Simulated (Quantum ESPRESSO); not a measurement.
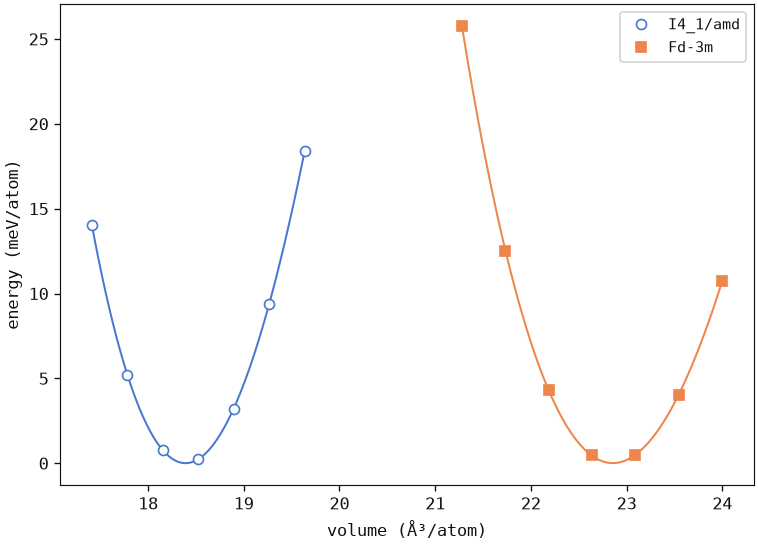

The figure shows the energy against volume, with one curve for each structure, for Ge. Each energy curve has its own zero, so the curves don't rank the structures.

Method: plane-wave DFT, no spin polarisation; energies at scaled volumes of the given cell, shape and fractions fixed, counted from the fit's minimum, third-order Birch-Murnaghan fit (Quantum ESPRESSO 7.5). Level: PBEsol.

```csv
setting,value
occupations,Fermi–Dirac
smearing width,0.05 eV
potentials,PseudoDojo 0.4.1 SR PBEsol standard
wave cutoff,1061 eV
density cutoff,4245 eV
```

Settings that differ: I4_1/amd: k mesh 11×11×11; Fd-3m: k mesh 8×8×8.

Tabulate the plotted points.

I4_1/amd:
```json
{"volume (Å³/atom)": "17.41", "energy (meV/atom)": "14.05"}
{"volume (Å³/atom)": "17.78", "energy (meV/atom)": "5.22"}
{"volume (Å³/atom)": "18.15", "energy (meV/atom)": "0.77"}
{"volume (Å³/atom)": "18.52", "energy (meV/atom)": "0.23"}
{"volume (Å³/atom)": "18.89", "energy (meV/atom)": "3.22"}
{"volume (Å³/atom)": "19.27", "energy (meV/atom)": "9.38"}
{"volume (Å³/atom)": "19.64", "energy (meV/atom)": "18.39"}
```

Fd-3m:
```json
{"volume (Å³/atom)": "21.28", "energy (meV/atom)": "25.75"}
{"volume (Å³/atom)": "21.73", "energy (meV/atom)": "12.52"}
{"volume (Å³/atom)": "22.19", "energy (meV/atom)": "4.30"}
{"volume (Å³/atom)": "22.64", "energy (meV/atom)": "0.47"}
{"volume (Å³/atom)": "23.09", "energy (meV/atom)": "0.48"}
{"volume (Å³/atom)": "23.54", "energy (meV/atom)": "4.01"}
{"volume (Å³/atom)": "24.00", "energy (meV/atom)": "10.71"}
```

Limits of the calculation: the atomic fractions, and in a volume scan the shape, are frozen while scaling, which makes layered, chain and framework solids too stiff.

Time and hardware: of two timed runs behind this (PBEsol equation of state; inputs of 2 atoms), the shorter took 5 min of wall time and the longer 12 min, on one thread of AMD EPYC 7B13 (Zen 3) or Arm Neoverse V1. Launch command: `OMP_NUM_THREADS=1 pw.x -in pw.in > pw.out`. The hosts were shared, so the times are rough.
